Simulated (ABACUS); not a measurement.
# CoO (I4/mmm) in ABACUS: equation of state, part 2 of 2

ABACUS 3.10.1. The steps go on from the part before.

### 4 Equation of state, PBE, collinear spin, ferromagnetic start, 9.39 Å³/atom (volume scaled by 0.98)

Input file INPUT:

```
INPUT_PARAMETERS
suffix              CoO
calculation         scf
basis_type          pw
pseudo_dir          ./
symmetry            1
dft_functional      pbe
ecutwfc             97
pseudo_rcut         10
nspin               2
nbands              17
ks_solver           dav
smearing_method     fd
smearing_sigma      0.00367493
scf_thr             1e-08
scf_nmax            100
mixing_type         broyden
mixing_beta         0.4
cal_force           1
cal_stress          1
kpar                4
```

Input file STRU:

```
ATOMIC_SPECIES
Co 58.9332 Co.upf
O 15.9990 O.upf

LATTICE_CONSTANT
1.8897261246

LATTICE_VECTORS
-1.4978788897 1.4978788897 2.0931045106
1.4978788897 -1.4978788897 2.0931045106
1.4978788897 1.4978788897 -2.0931045106

ATOMIC_POSITIONS
Direct

Co
0.0
1
0.0000000000 0.0000000000 0.0000000000 1 1 1 mag 2

O
0.0
1
0.5000000000 0.5000000000 0.0000000000 1 1 1 mag 0
```

Input file KPT:

```
K_POINTS
0
Gamma
12 12 12 0 0 0
```

Potentials or basis: PseudoDojo NC SR 0.4.1 PBE standard, plane waves.

Command:

```sh
$ OMP_NUM_THREADS=1 mpirun -np 4 abacus > log
```

running log:

```text
ABACUS v3.10.1

               Atomic-orbital Based Ab-initio Computation at UStc

 ------------------------------------------------------------------------------------

 READING GENERAL INFORMATION
                           global_out_dir = OUT.CoO/
                           global_in_card = INPUT
                               pseudo_dir = ./
                              orbital_dir =
                                    DSIZE = 4
                                    GSIZE = 1

 READING UNITCELL INFORMATION
                                    ntype = 2
                  lattice constant (Bohr) = 1.88973
              lattice constant (Angstrom) = 1

 READING ATOM TYPE 1
                               atom label = Co
                      L=0, number of zeta = 1
                      L=1, number of zeta = 1
                      L=2, number of zeta = 1
             number of atom for this type = 1
               magnetization of element 1 = 2

 READING ATOM TYPE 2
                               atom label = O
                      L=0, number of zeta = 1
                      L=1, number of zeta = 1
                      L=2, number of zeta = 1
             number of atom for this type = 1
               magnetization of element 2 = 0

                        TOTAL ATOM NUMBER = 2
DIRECT COORDINATES
    atom                   x                   y                   z     mag                  vx                  vy                  vz
taud_Co1            0.0000000000        0.0000000000        0.0000000000  2.0000        0.0000000000        0.0000000000        0.0000000000
taud_O1            0.5000000000        0.5000000000        0.0000000000  0.0000        0.0000000000        0.0000000000        0.0000000000

                          Volume (Bohr^3) = 126.765
                             Volume (A^3) = 18.7847

 Lattice vectors: (Cartesian coordinate: in unit of a_0)
             -1.49788            +1.49788             +2.0931
             +1.49788            -1.49788             +2.0931
             +1.49788            +1.49788             -2.0931
 Reciprocal vectors: (Cartesian coordinate: in unit of 2 pi/a_0)
                   +0           +0.333805            +0.23888
            +0.333805                  +0            +0.23888
            +0.333805           +0.333805                  +0
 The esolver type has been set to : ksdft_pw

                PAO radial cut off (Bohr) = 10

 Read in pseudopotential file is Co.upf
                     pseudopotential type = NC
          exchange-correlation functional = PBE
                 nonlocal core correction = 1
                        valence electrons = 17
                                     lmax = 2
                           number of zeta = 4
                     number of projectors = 6
                           L of projector = 0
                           L of projector = 0
                           L of projector = 1
                           L of projector = 1
                           L of projector = 2
                           L of projector = 2
                PAO radial cut off (Bohr) = 10

 Read in pseudopotential file is O.upf
                     pseudopotential type = NC
          exchange-correlation functional = PBE
                 nonlocal core correction = 1
                        valence electrons = 6
                                     lmax = 2
                           number of zeta = 2
                     number of projectors = 5
                           L of projector = 0
                           L of projector = 0
                           L of projector = 1
                           L of projector = 1
                           L of projector = 2
     initial pseudo atomic orbital number = 14
 The readin total magnetization is 2

 SETUP THE ELECTRONS NUMBER
            electron number of element Co = 17
      total electron number of element Co = 17
             electron number of element O = 6
[... 120 lines left out ...]
      30  0.41666667  0.25000000  0.33333333  0.0093      41
[... 133 further k points ...]

                               nkstot now = 163
[... K-POINTS DIRECT COORDINATES: 163 rows ...]

           k-point number in this process = 41
       minimum distributed K point number = 40
[... stars of the k points ...]
                             nks(nspin=2) = 82
                          nkstot(nspin=2) = 326

[... K-POINTS CARTESIAN COORDINATES: 82 rows ...]

[... K-POINTS DIRECT COORDINATES: 82 rows ...]

 SETUP PLANE WAVES FOR WAVE FUNCTIONS
     energy cutoff for wavefunc (unit:Ry) = 97
              fft grid for wave functions = [ 36, 36, 36 ]
                    number of plane waves = 2943
                         number of sticks = 309

 PARALLEL PW FOR WAVE FUNCTIONS
     PROC   COLUMNS(POT)             PW
        1            309           2943
 --------------- sum -------------------
        1            309           2943

 SETUP NONLOCAL PSEUDOPOTENTIALS IN PLANE WAVE BASIS
 Co non-local projectors:
 projector 1 L=0
 projector 2 L=0
 projector 3 L=1
 projector 4 L=1
 projector 5 L=2
 projector 6 L=2
 O non-local projectors:
 projector 1 L=0
 projector 2 L=0
 projector 3 L=1
 projector 4 L=1
 projector 5 L=2
      TOTAL NUMBER OF NONLOCAL PROJECTORS = 31

 Init Non-Local PseudoPotential table :
 Init Non-Local-Pseudopotential done.

                                     npwx = 2069

 Make real space PAO into reciprocal space.
       max mesh points in Pseudopotential = 1001
     dq(describe PAO in reciprocal space) = 0.01
                                    max q = 1186

 number of pseudo atomic orbitals for Co is 4
WARNING: norm of atomic wavefunction # 4 of atomic type Co is 0.999928, renormalized

 number of pseudo atomic orbitals for O is 2

 -------------------------------------------
 SELF-CONSISTENT
 -------------------------------------------
                                 init_chg = atomic

 PW ALGORITHM --------------- ION=   1  ELEC=   1--------------------------------
 Notice: Threshold on eigenvalues was too large.
 hsover_error=0.23 > DRHO=0.203217
 Origin diag ethr = 0.01
 New diag ethr = 0.000883551
          total magnetism (Bohr mag/cell) = 2.52001
       absolute magnetism (Bohr mag/cell) = 2.52003
                        nelec for spin up = 12.76
                      nelec for spin down = 10.24

 Density error is 0.203635682448
                          Error Threshold = 0.0008835513681
----------------------------------------------------------
     Energy           Rydberg                 eV
----------------------------------------------------------
 E_KohnSham     -339.0171011574      -4612.5642951832
 E_Harris       -338.2747112056      -4602.4635617009
 E_Fermi        1.0424306825         14.1829970526
----------------------------------------------------------
[... 167 lines left out ...]
 Density error is 6.35105935663e-09
                          Error Threshold = 1.6210777651e-09
----------------------------------------------------------
     Energy           Rydberg                 eV
----------------------------------------------------------
 E_KohnSham     -339.0666537329      -4613.2384925601
 E_KS(sigma->0) -339.0655088685      -4613.2229158811
 E_Harris       -339.0662280997      -4613.2327015240
 E_band         -21.2054733898       -288.5152668882
 E_one_elec     -149.9290353014      -2039.8891757420
 E_Hartree      90.1045711096        1225.9355829369
 E_xc           -64.5062550483       -877.6526252987
 E_Ewald        -214.7336447640      -2921.6011210981
 E_entropy(-TS) -0.0022897288        -0.0311533581
 E_descf        0.0000000000         0.0000000000
 E_exx          0.0000000000         0.0000000000
 E_Fermi        1.0842464058         14.7519291550
----------------------------------------------------------

 charge density convergence is achieved
 final etot is -4613.2384926 eV
 EFERMI = 14.751929155 eV

 STATE ENERGY(eV) AND OCCUPATIONS    NSPIN == 2
SPIN UP :
 1/41 kpoint (Cartesian) = 0.0000 0.0000 0.0000 (2069 pws)
       1       -82.0427    0.000578704
       2       -45.4399    0.000578704
       3       -45.3653    0.000578704
       4       -45.3653    0.000578704
       5       -5.73266    0.000578704
       6        11.2748    0.000578704
[... 9 lines left out ...]
      16        32.9592        0.00000
[... 82 lines left out ...]
       4       -45.3711     0.00462963
       5       -4.52107     0.00462963
       6        6.54420     0.00462963
[... 9 lines left out ...]
      16        28.4753        0.00000
      17        28.7566        0.00000

[... levels at 76 further k points ...]

------------------------------------------------------------------------------------------
 TOTAL-FORCE (eV/Angstrom)
------------------------------------------------------------------------------------------
                       Co1         0.0000000000         0.0000000000         0.0000000000
                        O1         0.0000000000         0.0000000000         0.0000000000
------------------------------------------------------------------------------------------

----------------------------------------------------------------
 TOTAL-STRESS (KBAR)
----------------------------------------------------------------
        35.2727054052        -0.0000000000         0.0000000000
        -0.0000000000        35.2727054052        -0.0000000000
        -0.0000000000        -0.0000000000        43.1546178504
----------------------------------------------------------------
 TOTAL-PRESSURE: 37.900010 KBAR

 --------------------------------------------
 !FINAL_ETOT_IS -4613.2384925600954375 eV
 --------------------------------------------
```

It took 91 s on 4 MPI ranks of Intel Xeon Platinum 8488C (Sapphire Rapids), shared host; peak memory 0.52 GiB.

Results:

| Quantity | Value |
| --- | --- |
| Free energy | -4613.2385 eV |
| Pressure | 3.8 GPa |
| Band gap on the k mesh | none (metal or under the smearing width) |
| Net moment | 2.97 μB per cell |
| Absolute moment | 2.99 μB per cell |

Caveat: a cell with one magnetic atom can't hold antiferromagnetic order, which such compounds often take; semilocal functionals often make such compounds metallic where correlation or magnetic order opens a gap, which also shifts bond lengths.

### 5 Equation of state, PBE, collinear spin, ferromagnetic start, 9.58 Å³/atom

INPUT is that of step 4.

STRU, as its differences from that of step 4:

```diff
@@ -8,5 +8,5 @@
 LATTICE_VECTORS
--1.4978788897 1.4978788897 2.0931045106
-1.4978788897 -1.4978788897 2.0931045106
-1.4978788897 1.4978788897 -2.0931045106
+-1.5080000000 1.5080000000 2.1072475377
+1.5080000000 -1.5080000000 2.1072475377
+1.5080000000 1.5080000000 -2.1072475377
```

KPT is that of step 4.

Command:

```sh
$ OMP_NUM_THREADS=1 mpirun -np 4 abacus > log
```

Wall time 1.9 min (4 MPI ranks of Intel Xeon Platinum 8488C (Sapphire Rapids), shared host); peak memory 0.52 GiB.

Results (log left out):

```yaml
Free_energy: -4613.2430 eV
Pressure: -0.1 GPa
Band_gap_on_the_k_mesh: none (metal or under the smearing width)
Net_moment: 2.98 μB per cell
Absolute_moment: 3.00 μB per cell
```

Caveat: a cell with one magnetic atom can't hold antiferromagnetic order, which such compounds often take; semilocal functionals often make such compounds metallic where correlation or magnetic order opens a gap, which also shifts bond lengths.

### 6 Equation of state, PBE, collinear spin, ferromagnetic start, 9.78 Å³/atom (volume scaled by 1.02)

INPUT is that of step 5.

STRU, as its differences from that of step 5:

```diff
@@ -8,5 +8,5 @@
 LATTICE_VECTORS
--1.5080000000 1.5080000000 2.1072475377
-1.5080000000 -1.5080000000 2.1072475377
-1.5080000000 1.5080000000 -2.1072475377
+-1.5179870460 1.5179870460 2.1212032261
+1.5179870460 -1.5179870460 2.1212032261
+1.5179870460 1.5179870460 -2.1212032261
```

KPT is that of step 5.

Potentials or basis: PseudoDojo NC SR 0.4.1 PBE standard, plane waves.

Command:

```sh
$ OMP_NUM_THREADS=1 mpirun -np 4 abacus > log
```

Run time: 97 s. Hardware: 4 MPI ranks of Intel Xeon Platinum 8488C (Sapphire Rapids), shared host; peak memory 0.52 GiB.

The run converged. Its results:

```
Free energy            : -4613.2387 eV
Pressure               : -3.6 GPa
Band gap on the k mesh : none (metal or under the smearing width)
Net moment             : 2.99 μB per cell
Absolute moment        : 3.01 μB per cell
```

Caveat: a cell with one magnetic atom can't hold antiferromagnetic order, which such compounds often take; semilocal functionals often make such compounds metallic where correlation or magnetic order opens a gap, which also shifts bond lengths.

### 7 Equation of state, PBE, collinear spin, ferromagnetic start, 9.97 Å³/atom (volume scaled by 1.04)

INPUT is that of step 6.

STRU, as its differences from that of step 6:

```diff
@@ -8,5 +8,5 @@
 LATTICE_VECTORS
--1.5179870460 1.5179870460 2.1212032261
-1.5179870460 -1.5179870460 2.1212032261
-1.5179870460 1.5179870460 -2.1212032261
+-1.5278443810 1.5278443810 2.1349776590
+1.5278443810 -1.5278443810 2.1349776590
+1.5278443810 1.5278443810 -2.1349776590
```

KPT is that of step 6.

Command:

```sh
$ OMP_NUM_THREADS=1 mpirun -np 4 abacus > log
```

Wall time 86 s (4 MPI ranks of Intel Xeon Platinum 8488C (Sapphire Rapids), shared host); peak memory 0.52 GiB.

It converged, with:

```
Free energy            : -4613.2264 eV
Pressure               : -6.8 GPa
Band gap on the k mesh : none (metal or under the smearing width)
Net moment             : 3.00 μB per cell
Absolute moment        : 3.02 μB per cell
```

Caveat: a cell with one magnetic atom can't hold antiferromagnetic order, which such compounds often take; semilocal functionals often make such compounds metallic where correlation or magnetic order opens a gap, which also shifts bond lengths.

### 8 Equation of state, PBE, collinear spin, ferromagnetic start, 10.16 Å³/atom (volume scaled by 1.06)

INPUT is that of step 7.

STRU, as its differences from that of step 7:

```diff
@@ -8,5 +8,5 @@
 LATTICE_VECTORS
--1.5278443810 1.5278443810 2.1349776590
-1.5278443810 -1.5278443810 2.1349776590
-1.5278443810 1.5278443810 -2.1349776590
+-1.5375761362 1.5375761362 2.1485766095
+1.5375761362 -1.5375761362 2.1485766095
+1.5375761362 1.5375761362 -2.1485766095
```

KPT is that of step 7.

Command:

```sh
$ OMP_NUM_THREADS=1 mpirun -np 4 abacus > log
```

It took 2.1 min on 4 MPI ranks of Intel Xeon Platinum 8488C (Sapphire Rapids), shared host; peak memory 0.56 GiB.

Results (log left out):

```yaml
Free_energy: -4613.2069 eV
Pressure: -9.6 GPa
Band_gap_on_the_k_mesh: none (metal or under the smearing width)
Net_moment: 3.00 μB per cell
Absolute_moment: 3.02 μB per cell
```

Caveat: a cell with one magnetic atom can't hold antiferromagnetic order, which such compounds often take; semilocal functionals often make such compounds metallic where correlation or magnetic order opens a gap, which also shifts bond lengths.

### 9 Equation of state, PBE, collinear spin, ferromagnetic start

Potentials or basis: PseudoDojo NC SR 0.4.1 PBE standard, plane waves.

No new run: the results of the series are fitted here.

What came out:

```yaml
Equilibrium_volume: 9.58 Å³/atom
Bulk_modulus_at_fixed_shape_and_positions: 182 GPa
Pressure_derivative_of_the_bulk_modulus: 3.3
```

Energy against volume, from the lowest point:
```tsv
volume (Å³/atom)	energy (meV/atom)
9.009	21.42
9.201	9.28
9.392	2.26
9.584	0.00
9.776	2.14
9.967	8.28
10.159	18.05
```

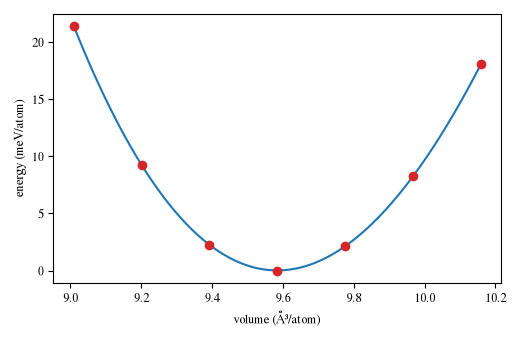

The points and the Birch-Murnaghan fit.

Caveat: the cell was scaled at fixed shape and fractional positions, which overstates the stiffness of a crystal with free parameters, most of all of layers and chains.
